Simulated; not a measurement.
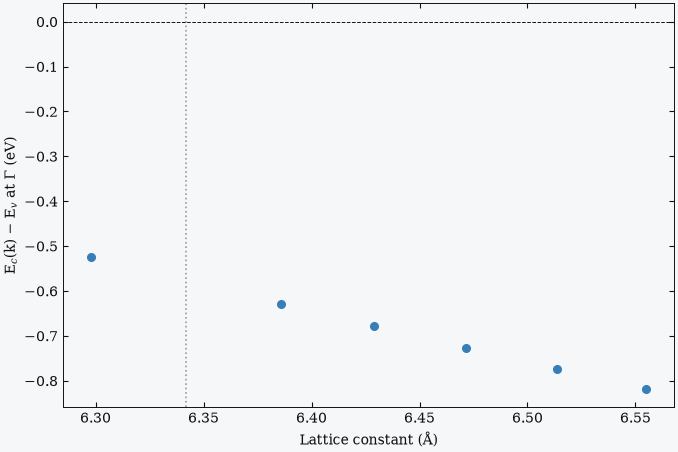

Lowest conduction level at Γ, counted from the valence-band top at Γ. A negative value at Γ means that the s-like level, then filled, lies under the p-like triplet: the bands are inverted and there is no gap. One run is left out (dotted line).

System: zincblende HgTe, space group F-43m, 2 atoms in the primitive cell. The cell is scaled uniformly. Method: PBE, built-in PAW, no spin polarisation, no spin-orbit coupling, 7×7×7 k mesh, 420 eV cutoff, Fermi-Dirac smearing of 0.05 eV.

| cell | Γ (eV) | pressure (GPa) |
| --- | --- | --- |
| a = 6.298 Å | −0.52 | 8.6 |
| a = 6.386 Å | −0.63 | 5.8 |
| a = 6.429 Å | −0.68 | 4.6 |
| a = 6.472 Å | −0.73 | 3.5 |
| a = 6.514 Å | −0.77 | 2.5 |
| a = 6.555 Å | −0.82 | 1.7 |

> Fill in the row for a = 6.342 Å.

A fit through the other points against the logarithm of the volume gives −0.58 eV at Γ (a straight line). The run itself gives −0.58 eV, within 0.01 eV of the estimate.

> What is the deformation potential dE/d ln V?

A straight line against ln V has a slope of −2.4 eV at Γ.

Spin-orbit coupling is left out, which matters for Hg and Te.

Wall-clock times with 2 atoms in the input: PBE single point (6 runs), 1.9 to 3.1 s each on one thread of Intel Xeon at 2.3 GHz; PBE band structure, 7 s on 2 threads of Arm Neoverse V1. The times give a sense of scale, and aren't a controlled comparison. The hosts were shared with other jobs. The program was a development build.
